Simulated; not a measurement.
```xyz
4
Lattice="2.6617 2.6617 0.0000 -2.6617 2.6617 0.0000 0.0000 0.0000 5.2640" Properties=species:S:1:pos:R:3 pbc="T T T"
Zn    1.3309    1.3309    3.9480
Zn   -1.3309    1.3309    1.3160
S     0.0000    0.0000    0.0000
S     0.0000    2.6617    2.6320
```

Space group I-4m2; changed on purpose from its base cell (in-plane strain +0.005, out-of-plane length and atoms relaxed by PAW).

All numbers below come from DFT, LDA, PAW with the program's default frozen-core files, scalar-relativistic; relaxation of cell and atoms.

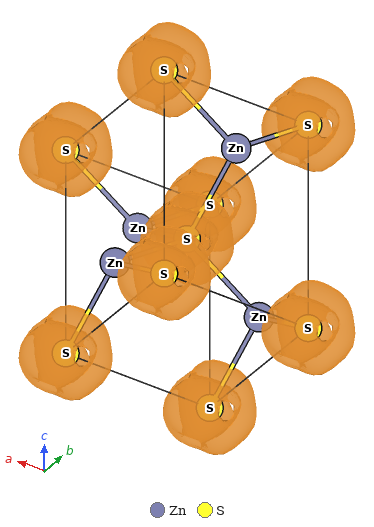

ZnS. Isosurface of the ELF at 0.8 (orange), seen at an oblique angle. Only the valence region is drawn (cores and ρ < 0.01 e/Å³ removed). Sticks mark near contacts.

Q: Identify the bonds, lone pairs and shells in this picture.

A: The surface consists of two regions wrapped around S (the valence shell of each), counted in one cell of 4 atoms. Regions shared between cells count once.

Values along some short contacts:
Zn–S (2.30 Å): the ELF peaks at about 0.90 in the valence shell of S, 0.8 Å from its nucleus, and is about 0.55 at the midpoint.

Q: Does the calculation give a band gap?

A: It is gapped, with a Kohn–Sham gap of 2.1 eV on the k-point mesh, an upper bound to the gap of this method.

The LDA relaxation behind this (2 atoms in its input) took 12 s on one thread of Intel Xeon Platinum 8488C (Sapphire Rapids), with a peak memory of 0.39 GiB. The command was `dft run input.yaml --threads 1 --pin off --max-ram 3072MiB --backend cpu --events-out ev --progress --plain --runs-dir out`. The host was shared, so the time is rough. The program was a development build.
